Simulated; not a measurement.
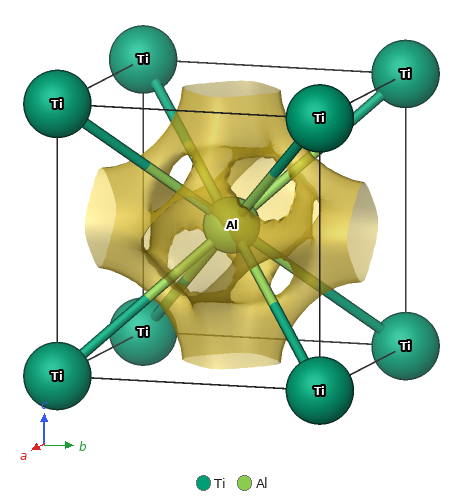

TiAl. Isosurface of the ELF at 0.6 (yellow), seen slightly off an axis. Core shells and regions of very low density are left out. Sticks mark near contacts.

Space group Pm-3m; a cell that goes back to a database of computed crystals (as listed there, or changed since), not necessarily the ambient phase.

Computed with an electronic-structure code, Kohn-Sham DFT of a periodic cell, PBE, built-in PAW.

Core electrons are frozen (PAW), and the valence fields are smoothed inside the atomic spheres.

```
Ti Al
1.0
     3.17906    0.00000    0.00000
     0.00000    3.17906    0.00000
     0.00000    0.00000    3.17906
Ti Al
1 1
Direct
  0.00000 0.00000 0.00000
  0.50000 0.50000 0.50000
```

Q: Where are the electrons localised?

A: The ELF exceeds this value in one network that runs through the whole crystal, counted in one cell of 2 atoms. Regions shared between cells count once. Along the contacts the grid gives the following. Ti–Al (2.75 Å): the ELF is about 0.25 at the midpoint; no shared electron pair shows on this line.

A run of the PBE single point behind this (2 atoms in its input) took 1.2 s on one thread of Intel Xeon at 2.3 GHz, with a peak memory of 0.32 GiB. Launch command: `dft run input.yaml --threads 1 --pin off --max-ram 3584MiB --backend cpu --events-out ev --progress --plain --runs-dir out`. The host was shared, and the program was a development build.
